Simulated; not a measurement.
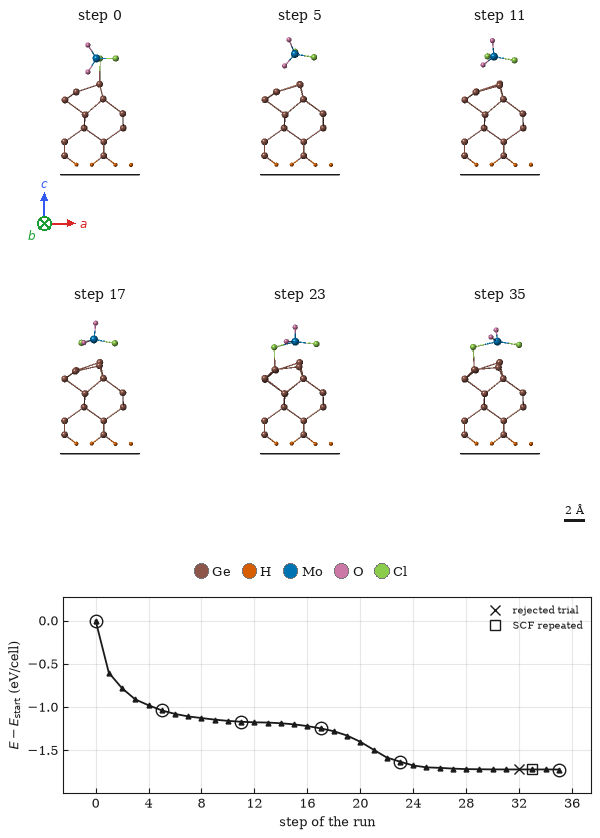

Frames of a constrained relaxation of a slab of composition Ge24MoH8Cl2O2 (cut from the Fd-3m phase), marked on the history of the run. Style: ball-and-stick. Shown: the cell of the calculation, outlined in the plane, without the vacuum (origin shifted), along the b axis.

Case: 1 MoO2Cl2 a cell, flat, over a hollow Ge-Ge site. The slab is the (1 0 0) face of Ge with MoO2Cl2 on it. 12 atoms are held fixed.

All numbers below come from DFT PBE+D3(BJ), scalar-relativistic, plane waves, PAW.

The input:
```yaml
crystal:
  lattice:
    - [8.0601468066, 0.0, 0.0]
    - [0.0, 8.0601468066, 0.0]
    - [0.0, 0.0, 29.0336764922]
  atoms:
    - { symbol: Ge, position: [0.5, 0.25, 0.3059669662] }
    - { symbol: Ge, position: [0.5, 0.75, 0.3059669662] }
    - { symbol: Ge, position: [0.0, 0.25, 0.3059669662] }
    - { symbol: Ge, position: [0.0, 0.75, 0.3059669662] }
    - { symbol: Ge, position: [0.5, 0.5, 0.3550426013] }
    - { symbol: Ge, position: [0.5, 0.0, 0.3550426013] }
    - { symbol: Ge, position: [0.0, 0.5, 0.3550426013] }
    - { symbol: Ge, position: [0.0, 0.0, 0.3550426013] }
    - { symbol: Ge, position: [0.75, 0.5, 0.4041182365] }
    - { symbol: Ge, position: [0.75, 0.0, 0.4041182365] }
    - { symbol: Ge, position: [0.25, 0.5, 0.4041182365] }
    - { symbol: Ge, position: [0.25, 0.0, 0.4041182365] }
    - { symbol: Ge, position: [0.7625359795, 0.75, 0.451246422] }
    - { symbol: Ge, position: [0.7625359795, 0.25, 0.451246422] }
    - { symbol: Ge, position: [0.2437458606, 0.75, 0.4553493319] }
    - { symbol: Ge, position: [0.2437458606, 0.25, 0.4553493319] }
    - { symbol: Ge, position: [-0.0062783379, 0.75, 0.5071419433] }
    - { symbol: Ge, position: [-0.0062783379, 0.25, 0.5071419433] }
    - { symbol: Ge, position: [0.5042440443, 0.75, 0.5037283429] }
    - { symbol: Ge, position: [0.5042440443, 0.25, 0.5037283429] }
    - { symbol: Ge, position: [0.947580539, 0.0, 0.5597435689] }
    - { symbol: Ge, position: [0.947580539, 0.5, 0.5597435689] }
    - { symbol: Ge, position: [0.6490232358, 0.0, 0.5319768557] }
    - { symbol: Ge, position: [0.6490232358, 0.5, 0.5319768557] }
    - { symbol: H, position: [0.3498501228, 0.25, 0.2732603358] }
    - { symbol: H, position: [0.3498501228, 0.75, 0.2732603358] }
    - { symbol: H, position: [0.8486552822, 0.25, 0.2737371641] }
    - { symbol: H, position: [0.8486552822, 0.75, 0.2737371641] }
    - { symbol: H, position: [0.6523907788, 0.25, 0.2741093085] }
    - { symbol: H, position: [0.6523907788, 0.75, 0.2741093085] }
    - { symbol: H, position: [0.1511611589, 0.25, 0.2736160122] }
    - { symbol: H, position: [0.1511611589, 0.75, 0.2736160122] }
    - { symbol: Mo, position: [0.907712747, 0.8034674462, 0.6509480019] }
    - { symbol: O, position: [0.7983018874, 0.75, 0.6031414487] }
    - { symbol: O, position: [0.7983018874, 0.75, 0.6987579993] }
    - { symbol: Cl, position: [0.9526243474, 1.0802421745, 0.6509480019] }
    - { symbol: Cl, position: [1.153679632, 0.6688642872, 0.6509480019] }
basis:
  ecutwfc: 420
kpoints:
  mp_grid: { grid: [3, 3, 1] }
hamiltonian:
  xc: pbe
  dispersion: d3bj
scf:
  occupations: { method: gaussian, width: 0.1 }
output:
  forces: true
  eigenvalues: true
  write_density: true
  write_potential: true
  elf: true
  volumetric_format: npy
relax:
  adjacent_minimum: "off"
  f_tol: 0.04
  max_steps: 100
  constraints: [{ sites: [0, 1, 2, 3, 4, 5, 6, 7, 8, 9, 10, 11] }]
efield:
  axis: 3
  dipole_correction: true
  ramp_width: 0.04
```

Launched with:
```bash
dft run input.yaml --threads 8 --pin off --max-ram 20480MiB --backend cpu --events-out ev --progress --plain --runs-dir out
```

Question: What happens along the run?

Answer: After 33 accepted moves (35 points after the start) the energy has fallen by 1.723 eV per cell of the calculation. Largest force component: 1.9 eV/Å at the start, 0.035 eV/Å at the end. The line search rejected the trial step at point 32 of the run, counted from 0. 1 step only repeated the SCF at the same geometry. The atom that moves furthest is Cl36 (2.97 Å at 71° to the normal (−c side)). Largest moves by element: Cl 2.97 Å, O 2.93 Å, Mo 1.19 Å, Ge 0.45 Å, H 0.02 Å. The lattice vectors keep their values. Some distances before and after: Ge23–Cl36 4.282 → 2.339 Å, Ge21–Cl36 2.726 → 3.351 Å, Ge21–Mo33 3.102 → 2.704 Å, Mo33–Cl36 2.260 → 2.655 Å. New bonds form, among them: Ge23–Cl36 (4.28 → 2.34 Å). Among the angles between lasting bonds that change: Cl36–Mo33–Cl37 109.5° → 158.4°, O35–Mo33–Cl36 109.5° → 83.9°, O34–Mo33–Cl36 109.5° → 85.0°. Cost: 43 min on 8 threads of Arm Neoverse V1 (shared host), peak memory 8.5 GiB. From step 0 to 5: Cl36 moves most (0.89 Å), energy −1.039 eV per cell of the calculation. From step 5 to 11: Cl36 moves most (1.00 Å), energy −0.132 eV per cell of the calculation. From step 11 to 17: Cl36 moves most (1.00 Å), energy −76.3 meV per cell of the calculation. From step 17 to 23: Cl36 moves most (1.15 Å), energy −0.385 eV per cell of the calculation. From step 23 to 35: O and Cl atoms move most (0.68 Å), energy −90.7 meV per cell of the calculation.

```json
{"step": "0", "E − E(0), meV/atom": "0.00", "largest force component, eV/Å": "1.8824", "note": ""}
{"step": "1", "E − E(0), meV/atom": "-16.33", "largest force component, eV/Å": "0.5824", "note": ""}
{"step": "2", "E − E(0), meV/atom": "-21.17", "largest force component, eV/Å": "0.5167", "note": ""}
{"step": "3", "E − E(0), meV/atom": "-24.67", "largest force component, eV/Å": "0.2567", "note": ""}
{"step": "4", "E − E(0), meV/atom": "-26.48", "largest force component, eV/Å": "0.3086", "note": ""}
{"step": "5", "E − E(0), meV/atom": "-28.09", "largest force component, eV/Å": "0.3676", "note": ""}
{"step": "6", "E − E(0), meV/atom": "-29.19", "largest force component, eV/Å": "0.4616", "note": ""}
{"step": "7", "E − E(0), meV/atom": "-29.98", "largest force component, eV/Å": "0.1117", "note": ""}
{"step": "8", "E − E(0), meV/atom": "-30.48", "largest force component, eV/Å": "0.4163", "note": ""}
{"step": "9", "E − E(0), meV/atom": "-30.98", "largest force component, eV/Å": "0.3027", "note": ""}
{"step": "10", "E − E(0), meV/atom": "-31.37", "largest force component, eV/Å": "0.1581", "note": ""}
{"step": "11", "E − E(0), meV/atom": "-31.65", "largest force component, eV/Å": "0.2955", "note": ""}
{"step": "13", "E − E(0), meV/atom": "-31.89", "largest force component, eV/Å": "0.4892", "note": ""}
{"step": "14", "E − E(0), meV/atom": "-32.11", "largest force component, eV/Å": "0.3552", "note": ""}
{"step": "15", "E − E(0), meV/atom": "-32.46", "largest force component, eV/Å": "0.2475", "note": ""}
{"step": "17", "E − E(0), meV/atom": "-33.71", "largest force component, eV/Å": "0.3136", "note": ""}
{"step": "18", "E − E(0), meV/atom": "-34.60", "largest force component, eV/Å": "0.5469", "note": ""}
{"step": "19", "E − E(0), meV/atom": "-35.96", "largest force component, eV/Å": "0.7256", "note": ""}
{"step": "21", "E − E(0), meV/atom": "-40.38", "largest force component, eV/Å": "0.6766", "note": ""}
{"step": "22", "E − E(0), meV/atom": "-42.84", "largest force component, eV/Å": "0.7167", "note": ""}
{"step": "23", "E − E(0), meV/atom": "-44.13", "largest force component, eV/Å": "0.5520", "note": ""}
{"step": "24", "E − E(0), meV/atom": "-45.32", "largest force component, eV/Å": "0.4288", "note": ""}
{"step": "26", "E − E(0), meV/atom": "-46.06", "largest force component, eV/Å": "0.4973", "note": ""}
{"step": "27", "E − E(0), meV/atom": "-46.30", "largest force component, eV/Å": "0.3661", "note": ""}
{"step": "28", "E − E(0), meV/atom": "-46.45", "largest force component, eV/Å": "0.1732", "note": ""}
{"step": "30", "E − E(0), meV/atom": "-46.55", "largest force component, eV/Å": "0.0837", "note": ""}
{"step": "31", "E − E(0), meV/atom": "-46.56", "largest force component, eV/Å": "0.0900", "note": ""}
{"step": "32", "E − E(0), meV/atom": "-46.56", "largest force component, eV/Å": "0.0549", "note": "rejected"}
{"step": "34", "E − E(0), meV/atom": "-46.56", "largest force component, eV/Å": "0.0541", "note": ""}
{"step": "35", "E − E(0), meV/atom": "-46.58", "largest force component, eV/Å": "0.0346", "note": ""}
```

Limits of the set-up: the periodic images lie only 8.1 Å apart, so the values are limited by the cell's size.
